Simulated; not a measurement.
# Calculations on AlN

**1. Scan**

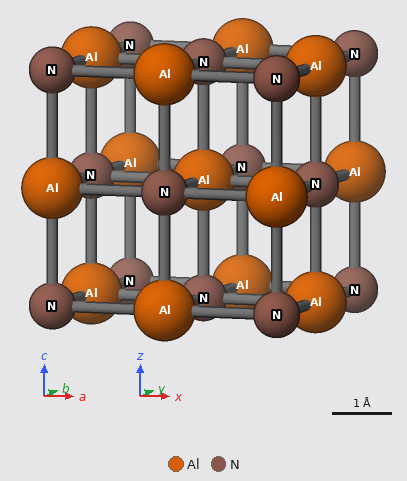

A scan of crystalline AlN (Fm-3m): the cell is strained equally along x and y and separately along z, with the atoms kept at their fractional coordinates. x, y and z are the Cartesian axes of the input. The picture shows the reference cell. The picture is a ball-and-stick view of the conventional cell (4 times the calculation's cell), seen slightly off an axis. Lengths and directions refer to the drawn axes.

All numbers below come from DFT PBE, scalar-relativistic, plane waves, PAW. Settings: plane-wave cutoff 420 eV; k-point mesh 10 × 10 × 10; occupations gaussian; smearing width 0.05 eV; no spin polarisation. Energies (free energies at the smearing named) are counted from the cell as listed in its source, which wasn't relaxed.

```
Al N
1.0
     0.00000    2.03452    2.03452
     2.03452    0.00000    2.03452
     2.03452    2.03452    0.00000
Al N
1 1
Direct
  0.50000 0.50000 0.50000
  0.00000 0.00000 0.00000
```

### Predict the energy profile on a grid with rows −0.030, −0.015, 0.000, 0.015, 0.030 and columns −0.030, −0.015, 0.000, 0.015, 0.030 (strain along x and y; strain along z).

Rows: strain along x and y; columns: strain along z; values in meV/atom.

```csv
,−0.030,−0.015,0.000,0.015,0.030
−0.030,60.3,43.1,32.1,26.4,25.2
−0.015,27.9,14.8,7.8,6.1,8.7
0.000,11.8,2.9,0.0,2.1,8.5
0.015,9.9,5.1,6.2,12.2,22.3
0.030,19.9,19.2,24.3,34.1,47.9
```

In pairs of (strain along x and y; strain along z): the lowest computed point lies at (0.000, 0.000) (0.0 meV/atom), the highest at (−0.030, −0.030) (60.3 meV/atom). The valley is tilted: raising the in-plane strain is made harder by raising the strain along z. Over the ranges scanned the energy rises more along the first axis, the in-plane strain. The pressure runs from −18.5 GPa at (0.030, 0.030) to 28.0 GPa at (−0.030, −0.030).

As a map, interpolated between the computed points (dots):

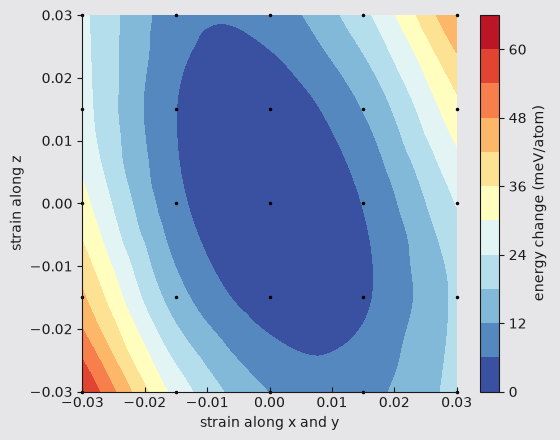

**2. Scan**

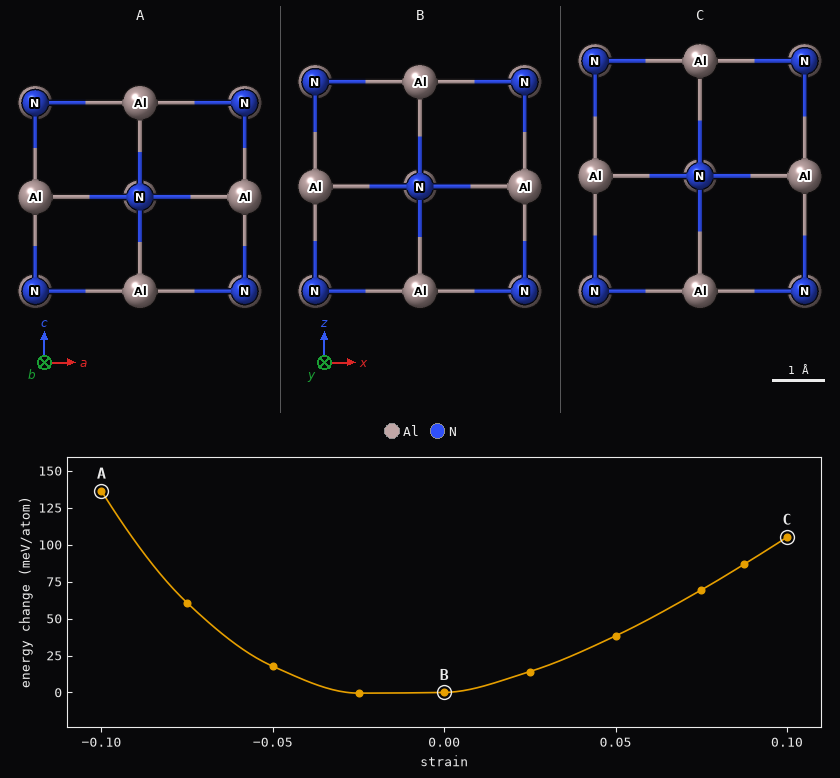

A scan of crystalline AlN (Fm-3m): the cell is strained along z alone, with the atoms kept at their fractional coordinates. x, y and z are the Cartesian axes of the input. The lettered frames are marked on the plot. Style: ball-and-stick. Shown: the conventional cell (4 times the calculation's cell), along the b axis. Lengths and directions refer to the drawn axes.

Method: DFT r2SCAN, scalar-relativistic, plane waves, PAW. Settings: plane-wave cutoff 500 eV; k-point mesh 10 × 10 × 10; occupations gaussian; smearing width 0.05 eV; no spin polarisation. Energies (free energies at the smearing named) are counted from the cell as listed in its source, which wasn't relaxed.

Q: Read off the main features of the energy profile.

A: The lowest computed point lies at the strain −0.025 (−0.4 meV/atom). At the ends of the scan the energy is 136.3 meV/atom (−0.10) and 105.1 meV/atom (0.10). The unrelaxed reference is under a pressure of −6.1 GPa, which tilts the curve. The distortion takes the space group from Fm-3m to I4/mmm. At the strain −0.10 the cell of the drawing goes c 4.069 → 3.662 Å.

**3. Energy map**

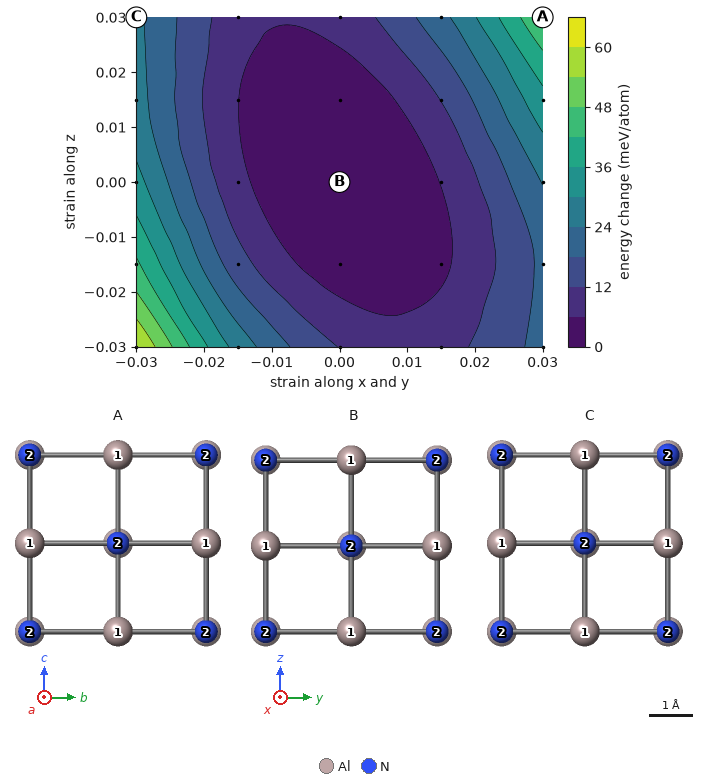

A scan of crystalline AlN (Fm-3m): the cell is strained equally along x and y and separately along z, with the atoms kept at their fractional coordinates. x, y and z are the Cartesian axes of the input. The map is interpolated between the computed points (dots). The lettered frames are marked on it. A ball-and-stick model of the conventional cell (4 times the calculation's cell), seen along the a axis. Lengths and directions refer to the drawn axes.

Computed with an electronic-structure code, DFT PBE, scalar-relativistic, plane waves, PAW. Set-up: plane-wave cutoff 420 eV; k-point mesh 10 × 10 × 10; occupations gaussian; smearing width 0.05 eV; no spin polarisation. Energies (free energies at the smearing named) are counted from the cell as listed in its source, which wasn't relaxed.

Describe the energy landscape.

In pairs of (strain along x and y; strain along z): the lowest computed point lies at (0.000, 0.000) (0.0 meV/atom), the highest at (−0.030, −0.030) (60.3 meV/atom). The valley is tilted: raising the in-plane strain is made harder by raising the strain along z. Over the ranges scanned the energy rises more along the first axis, the in-plane strain. The pressure runs from −18.5 GPa at (0.030, 0.030) to 28.0 GPa at (−0.030, −0.030). The frames lie at A (0.030, 0.030): 47.9 meV/atom, B (0.000, 0.000): 0.0 meV/atom, C (−0.030, 0.030): 25.2 meV/atom.

**4. Energy map**

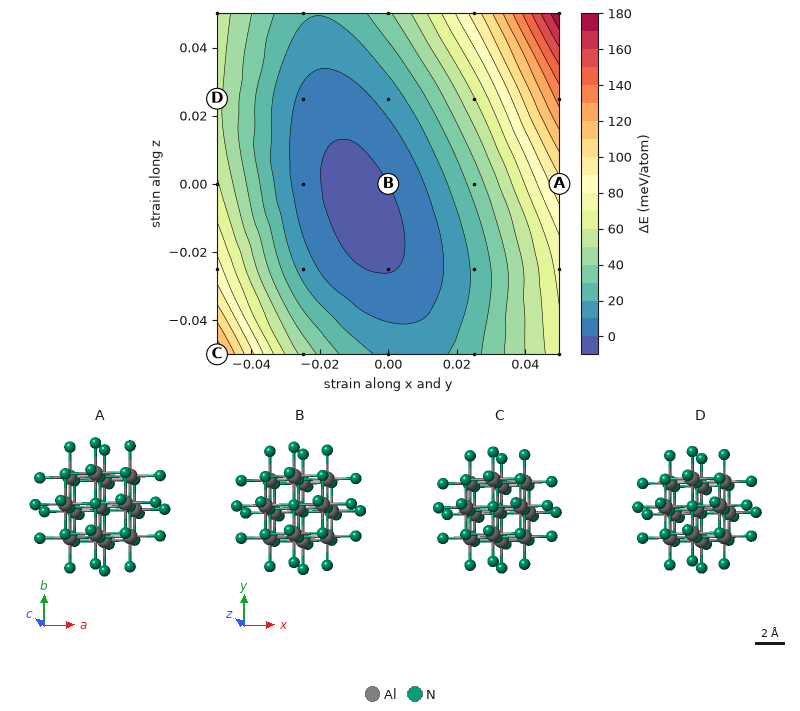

A scan of solid AlN (Fm-3m): the cell is strained equally along x and y and separately along z, with the atoms kept at their fractional coordinates. x, y and z are the Cartesian axes of the input. The map is interpolated between the computed points (dots). The lettered frames are marked on it. The picture is a ball-and-stick view of the conventional cell (4 times the calculation's cell), seen along the c axis, with a slight tilt. Lengths and directions refer to the drawn axes.

The calculation used DFT r2SCAN, scalar-relativistic, plane waves, PAW. Set-up: plane-wave cutoff 500 eV; k-point mesh 10 × 10 × 10; occupations gaussian; smearing width 0.05 eV; no spin polarisation. Energies (free energies at the smearing named) are counted from the cell as listed in its source, which wasn't relaxed.

**Describe the energy landscape.**

In pairs of (strain along x and y; strain along z): the lowest computed point lies at (0.000, −0.025) (−0.4 meV/atom), the highest at (0.050, 0.050) (178.8 meV/atom). The valley is tilted: raising the in-plane strain is made harder by raising the strain along z. Over the ranges scanned the energy rises more along the first axis, the in-plane strain. The pressure runs from −33.4 GPa at (0.050, 0.050) to 46.5 GPa at (−0.050, −0.050). The frames lie at A (0.050, 0.000): 97.3 meV/atom, B (0.000, 0.000): 0.0 meV/atom, C (−0.050, −0.050): 127.8 meV/atom, D (−0.050, 0.025): 52.9 meV/atom.

The computed points:

Rows: strain along x and y; columns: strain along z; values in meV/atom.

```csv
,−0.050,−0.025,0.000,0.025,0.050
−0.050,127.8,84.6,61.2,52.9,55.8
−0.025,47.4,16.7,5.2,8.1,21.6
0.000,17.7,−0.4,0.0,14.2,38.3
0.025,27.2,21.6,33.8,59.2,93.9
0.050,66.7,73.3,97.3,133.7,178.8
```

Wall time of the runs with 2 atoms in the input, where recorded: PBE single point (25 runs), 0.53 to 1.1 s each on one thread of AMD EPYC 7R13 (Zen 3); r2SCAN single point (34 runs), 1.4 to 3.4 s each on one thread of Arm Neoverse V2. Launch command: `dft run input.yaml --threads 1 --pin off --max-ram 2560MiB --backend cpu --events-out ev --progress --plain --runs-dir out`. This isn't a like-for-like benchmark. The hosts were shared, and the program was a development build.
